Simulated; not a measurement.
Run report: Ga$_{2}$S$_{3}$, band-structure calculation (part 2 of 2)

Ga$_{2}$S$_{3}$ (Imm2, 5 atoms in the cell); DFT, HSE06, plane waves, PAW, no spin polarisation; cutoff 420 eV, 6×6×6 k-mesh, fixed occupations. The structure derives from a Materials Project entry. The geometry comes from this level: r2SCAN (a point of a series of strains). It belongs to a series of runs on one base structure; here: hydrostatic strain -2.4%.

Output, continued:
```
--- Forces (eV/Å), atoms counted from 1 ---
  atom   1  Ga     0.00000000     0.00845525    -0.00757032
  atom   2  Ga     0.00000000    -0.00845525    -0.00757032
  atom   3  S      0.00000000     0.00387640    -0.00023339
  atom   4  S      0.00000000    -0.00387640    -0.00023339
  atom   5  S      0.00000000     0.00000000     0.01553775
  max |Σ_I F_I| component: 6.97e-5 eV/Å
--- Stress (GPa, compression-positive) ---
        4.449139       0.000000       0.000000
        0.000000       3.707965       0.000000
        0.000000       0.000000       3.347925
  P = ⅓ Tr σ = 3.8350 GPa (38.350 kbar)
--- Band table (eV; the first three rows and the last of 46) ---
  k-point 0: bands = ["-11.7553", "-11.7047", "-11.5592", "-11.5538", "-11.5361", "-11.5185", "-11.4505", "-11.4427", "-11.4201", "-11.4199", "-10.0374", "-7.8853", "-6.9727", "-1.8766", "0.5541", "1.0814", "1.2806", "2.7879", "3.6709", "4.9722", "5.0495", "5.9252", "8.7862", "9.8555", "11.1895", "12.4307", "12.5412"]
  k-point 1: bands = ["-11.7596", "-11.7079", "-11.5997", "-11.5451", "-11.5281", "-11.5170", "-11.4510", "-11.4428", "-11.4262", "-11.4204", "-9.7345", "-7.7843", "-6.9526", "-1.8048", "0.6653", "1.0347", "1.6355", "1.8900", "2.7568", "4.5764", "4.7099", "5.1094", "9.8508", "11.1606", "11.4932", "12.0530", "12.2438"]
  k-point 2: bands = ["-11.7707", "-11.7358", "-11.6434", "-11.5318", "-11.5230", "-11.4938", "-11.4546", "-11.4505", "-11.4235", "-11.4214", "-8.9538", "-7.6381", "-7.0062", "-1.8074", "-0.2265", "1.0497", "1.4886", "1.9529", "2.7422", "3.5725", "3.7646", "4.4145", "9.9368", "10.1203", "10.9225", "11.2104", "12.4143"]
  k-point 45: bands = ["-11.7748", "-11.6864", "-11.5711", "-11.5567", "-11.5343", "-11.5210", "-11.4681", "-11.4350", "-11.4263", "-11.4044", "-9.5387", "-8.5239", "-7.2672", "-1.3732", "0.7441", "2.0376", "2.4684", "2.5844", "3.6175", "3.6331", "4.0557", "6.0517", "9.0589", "9.4689", "9.9906", "12.3325", "12.3718"]
```

File rho_z.tsv:
```
# z_ang	rho[e/angstrom^3]
# format = dft-planar-average/11
# lattice	-1.793398162	5.429801957	2.615011633
# lattice	1.793398162	-5.429801957	2.615011633
# lattice	1.793398162	5.429801957	-2.615011633
# sites	5
# site	31	0.000000000	1.723816242	0.042751907
# site	31	0.000000000	9.135787671	0.042751907
# site	16	-0.000000000	7.166890155	1.222156175
# site	16	0.000000000	3.692713758	1.222156175
# site	16	0.000000000	0.000000000	1.392696108
0.000000	3.477672e-1
0.261995	3.973685e-1
0.523989	5.484241e-1
0.785984	7.384091e-1
1.047978	7.999506e-1
1.309973	6.609153e-1
1.571968	4.565263e-1
1.833962	3.193024e-1
2.095957	2.578028e-1
2.357951	2.370650e-1
2.619946	2.346564e-1
2.881941	2.387882e-1
3.143935	2.412091e-1
3.405930	2.387882e-1
3.667924	2.346564e-1
3.929919	2.370650e-1
4.191913	2.578028e-1
4.453908	3.193024e-1
4.715903	4.565263e-1
4.977897	6.609153e-1
5.239892	7.999506e-1
5.501886	7.384091e-1
5.763881	5.484241e-1
6.025876	3.973685e-1
```

File v_z.tsv:
```
# z_ang	v_es[eV]	v_tot[eV]
# format = dft-planar-average/11
# xc	hse06
# density_cutoff_ev	1680
# datasets	Ga=:simpson_from_first_knot:soft:fock:shift=0	S=:simpson_from_first_knot:soft:fock:shift=0
# lattice	-1.793398162	5.429801957	2.615011633
# lattice	1.793398162	-5.429801957	2.615011633
# lattice	1.793398162	5.429801957	-2.615011633
# sites	5
# site	31	0.000000000	1.723816242	0.042751907
# site	31	0.000000000	9.135787671	0.042751907
# site	16	-0.000000000	7.166890155	1.222156175
# site	16	0.000000000	3.692713758	1.222156175
# site	16	0.000000000	0.000000000	1.392696108
0.000000	2.248885e0	-6.106216e0
0.261995	2.354676e0	-5.982314e0
0.523989	2.614672e0	-5.672254e0
0.785984	2.885035e0	-5.338274e0
1.047978	3.138965e0	-5.017659e0
1.309973	3.472713e0	-4.600576e0
1.571968	3.879501e0	-4.096647e0
1.833962	4.307740e0	-3.551062e0
2.095957	4.760919e0	-2.949364e0
2.357951	5.218966e0	-2.338625e0
2.619946	5.564085e0	-1.856556e0
2.881941	5.677458e0	-1.649016e0
3.143935	5.670679e0	-1.625892e0
3.405930	5.677458e0	-1.649016e0
3.667924	5.564085e0	-1.856556e0
3.929919	5.218966e0	-2.338625e0
4.191913	4.760919e0	-2.949364e0
4.453908	4.307740e0	-3.551062e0
4.715903	3.879501e0	-4.096647e0
4.977897	3.472713e0	-4.600576e0
5.239892	3.138965e0	-5.017659e0
5.501886	2.885035e0	-5.338274e0
5.763881	2.614672e0	-5.672254e0
6.025876	2.354676e0	-5.982314e0
```

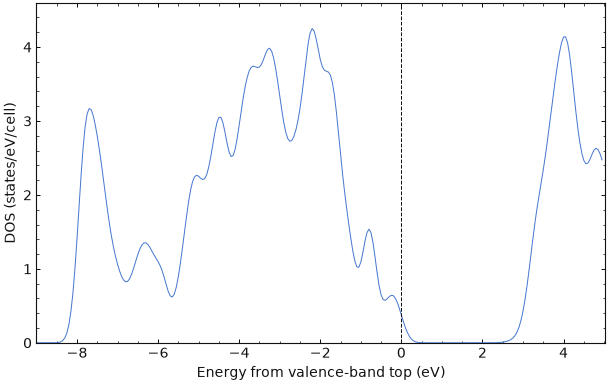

Density of states (the curve is built from the levels of the k mesh with Gaussians 0.4 eV wide, which also blur the band edges), with energies from the valence-band top. There is a gap of 2.73 eV on the k-point mesh. Small ripples come from the finite k-point mesh.

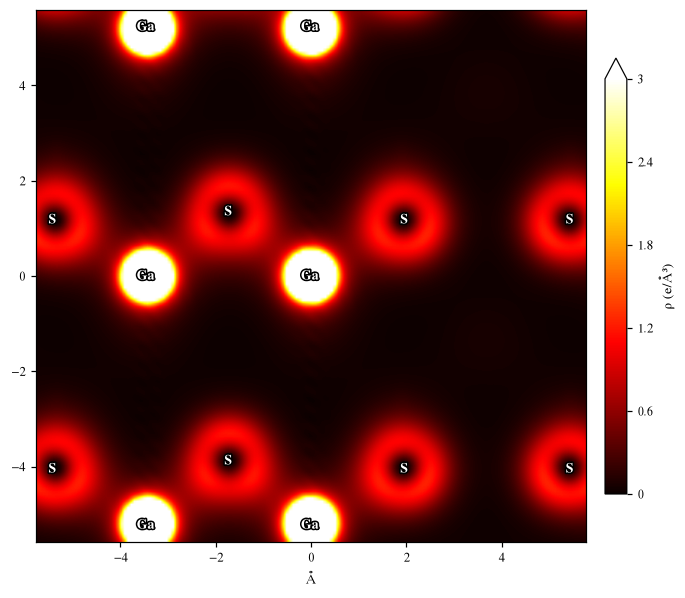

Valence electron density on the (100) plane of the conventional cell. Ga–S (2.19 Å): the density is about 0.72 e/Å³ at the midpoint. Ga–S (2.30 Å): ρ is about 0.6 e/Å³ halfway. Away from the nuclei the density in this plane falls to 0.003 e/Å³ at its lowest. In a PAW calculation such maps are meaningful between the atoms, not at the nuclei.

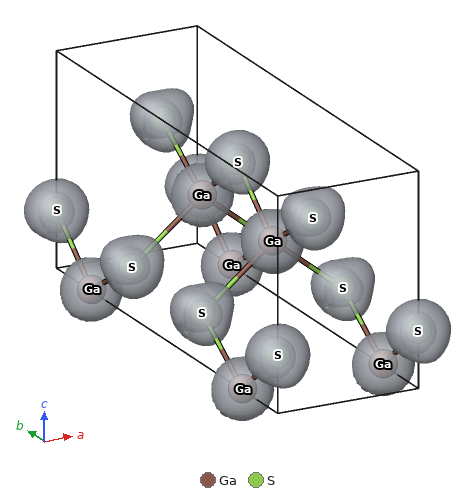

Isosurface of the valence electron density at 1 e/Å³ (grey), seen at an oblique angle. Sticks mark near contacts. The outline is the cell set on symmetry axes. At this value the density breaks into separate islands; it holds about 50 % of the electrons treated as valence (semicore included). It is pinched off along the Ga–S (2.19 Å) and Ga–S (2.30 Å) contacts. On the grid the lowest density along these lines, outside the cores, is 0.68 e/Å³ (Ga–S, 2.19 Å) and 0.55 e/Å³ (Ga–S, 2.30 Å).

The run was set up as follows.

Input:
```yaml
crystal:
  lattice:
    - [-1.7933981616, 5.4298019565, 2.6150116327]
    - [1.7933981616, -5.4298019565, 2.6150116327]
    - [1.7933981616, 5.4298019565, -2.6150116327]
  atoms:
    - { symbol: Ga, position: [0.1669108912, 0.0081743244, 0.1587365668] }
    - { symbol: Ga, position: [0.8494377576, 0.0081743244, 0.8412634332] }
    - { symbol: S, position: [0.8936395363, 0.2336808295, 0.6599587068] }
    - { symbol: S, position: [0.5737221226, 0.2336808295, 0.3400412932] }
    - { symbol: S, position: [0.2662887022, 0.2662887022, 0.0] }
kpoints:
  mp_grid: { grid: [6, 6, 6] }
  band_path:
    path:
      - [0.0, 0.0, 0.0]
      - [0.5, -0.5, 0.5]
      - [0.2772725326, -0.2772725326, 0.7227274674]
      - [-0.2772725326, 0.2772725326, 0.2772725326]
      - [0.3079854831, 0.3079854831, -0.3079854831]
      - [0.6920145169, -0.3079854831, 0.3079854831]
      - [0.0, 0.5, 0.0]
      - [0.25, 0.25, 0.25]
      - [0.5, 0.0, 0.0]
    npoints: 1
hamiltonian:
  xc: hse06
scf:
  occupations: { method: fixed }
  n_extra_bands: 5
output:
  forces: true
  stress: true
  eigenvalues: true
  write_density: true
  write_potential: true
  elf: true
  volumetric_format: npy
```

Run as:
```bash
dft run input.yaml --threads 4 --pin off --max-ram 4608MiB --backend cpu --events-out ev --progress --plain --runs-dir out
```

Key numbers:

| quantity | value |
| --- | --- |
| outcome | converged |
| space group (tolerance 0.01 Å) | Imm2 (44) |
| electrons treated | 44 |
| free energy | −10278.2692 eV |
| Fermi energy | 6.052 eV |
| gap on the k-point mesh | 2.73 eV |
| pressure | 3.84 GPa |
| largest force (length of the vector) | 0.016 eV/Å |
| hardware | 4 threads of Intel Xeon @ 2.70GHz, 189 GiB of memory available, shared host |
| wall time | 5.8 min (CPU time 21 min) |
| peak memory | 3.6 GiB |

Remarks:

Warnings of the run: the exchange loop's threshold is looser than advised for the stress; the SCF threshold is looser than advised for the printed stress.
